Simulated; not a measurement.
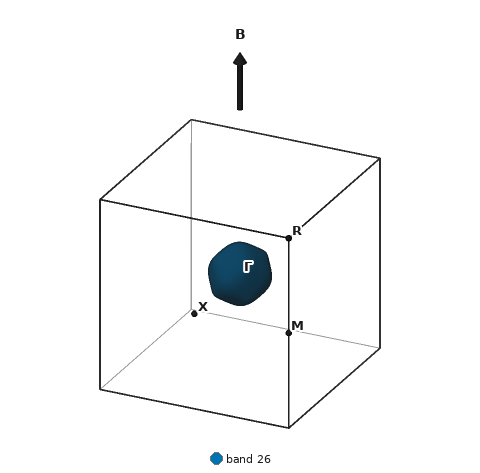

A band of YPb3 (Pm-3m) with a closed pocket at the Fermi level (other bands may have more); the arrow B points along ⟨100⟩. One band is drawn. The brighter face of a sheet looks towards empty states. Conventional cell: a = 4.81 Å, b = 4.81 Å, c = 4.81 Å, α = 90.00°, β = 90.00°, γ = 90.00°.

Theory: DFT PBE, scalar-relativistic, plane waves, PAW; levels and slopes on a dense k mesh at the converged density. No spin polarisation. The levels come from a k mesh of 24×24×24 points. The geometry was not relaxed.

**Estimate the largest cross-section normal to ⟨100⟩, and the quantum-oscillation frequency for a field along ⟨100⟩, of the pocket of band 26 at Γ.**

The hole pocket of band 26 at Γ: about 0.12 Å⁻², so F = ħA/2πe ≈ 1.3 kT; it holds 0.030 holes per cell.

Spin-orbit coupling is left out; with Y and Pb it can split, shift or remove sheets. The Fermi level moves by 0.026 eV between the self-consistent and the finer mesh, more than the depth of the shallowest pocket, which is therefore unsettled. Necks and pockets thinner than about two mesh steps aren't resolved, so separate pockets may in truth be joined.

Cost: the run behind this (4 atoms in its input) took 81 s of wall time on one thread of Intel Xeon Platinum 8259CL (Skylake/Cascade Lake), with a peak memory of 1 GiB. The command was `dft run input.yaml --threads 1 --pin off --max-ram 3072MiB --backend cpu --events-out ev --progress --plain --runs-dir out`. The host was shared, and the program was a development build.
